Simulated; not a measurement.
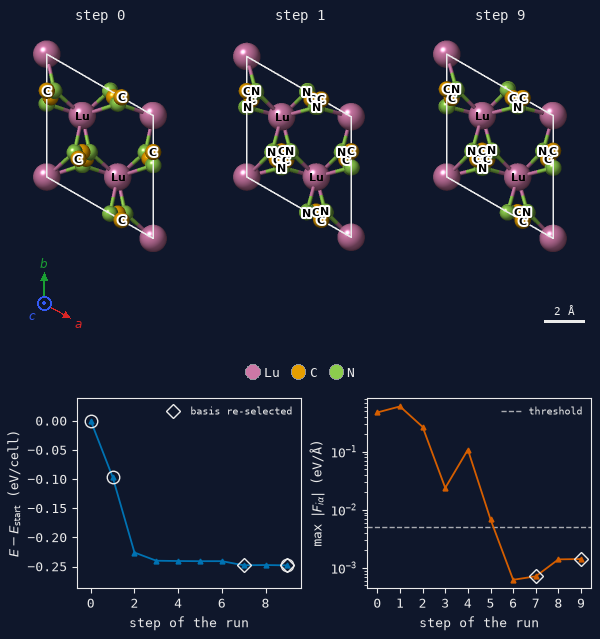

Frames of a relaxation of a crystal of Lu2C3N6 (set up in R32), marked on the history of the run. The picture is a ball-and-stick view of the conventional cell (3 times the calculation's cell), seen along the c axis. Lengths and directions refer to the drawn axes.

Theory: DFT PBE, scalar-relativistic, plane waves, PAW. Settings: plane-wave cutoff 420 eV; k-point mesh 6 × 6 × 6; occupations gaussian; smearing width 0.02 eV; no spin polarisation; cell and atoms relaxed; force threshold 0.005 eV/Å; at most 80 steps.

> Describe the path.

After 7 accepted moves (9 points after the start) the energy has fallen by 0.248 eV per cell of the calculation. Largest force component: 0.48 eV/Å at the start, 0.0014 eV/Å at the end. The pressure goes from 3.56 to 0.00 GPa. The SCF was repeated twice at an unchanged geometry on a basis and grid sized afresh for the cell, which shifted the energy by 7.1 meV per cell of the calculation at most. The largest moves relative to the cell, 0.14 Å, are those of N atoms. Largest moves by element: N 0.14 Å, C 0.07 Å, Lu 0.03 Å. The volume changes by +1.6 %, with a = b 6.294 → 6.291 Å (0.0 %), c 14.730 → 14.978 Å (+1.7 %). Among the contacts that change: Lu–N 2.333 → 2.357 Å, C–N 1.220 → 1.230 Å. Among the angles between lasting bonds that change: N–Lu–N 68.2° → 72.2°, N–Lu–N 89.1° → 85.3°, Lu–N–C 133.8° → 136.7°. The space group stays R32 (No. 155). From step 0 to 1: N atoms move most (0.13 Å), volume +0.9 %, energy −96.4 meV per cell of the calculation. From step 1 to 9: N atoms move most (0.04 Å), volume +0.7 %, energy −0.152 eV per cell of the calculation.

```tsv
step	E − E(0), meV/atom	largest force component, eV/Å	pressure, GPa	volume, Å³/atom	note
0	0.00	0.4765	3.56	15.313	
1	-8.77	0.6054	-1.22	15.454	
2	-20.54	0.2688	0.25	15.452	
3	-21.82	0.0239	-0.08	15.526	
4	-21.87	0.1088	0.19	15.534	
5	-21.90	0.0069	0.01	15.543	
6	-21.89	0.0006	0.00	15.545	
7	-22.53	0.0007	0.06	15.545	same geometry, new basis
8	-22.50	0.0014	0.00	15.557	
9	-22.55	0.0014	0.00	15.557	same geometry, new basis
```

Cost: the PBE cell relaxation behind this (11 atoms in its input) needed 62 s on 8 threads of Arm Neoverse V1, with a peak memory of 0.89 GiB. Launch command: `dft run input.yaml --threads 8 --pin off --max-ram 14336MiB --backend cpu --events-out ev --progress --plain --runs-dir out`. The host was shared with other jobs. The program was a development build.
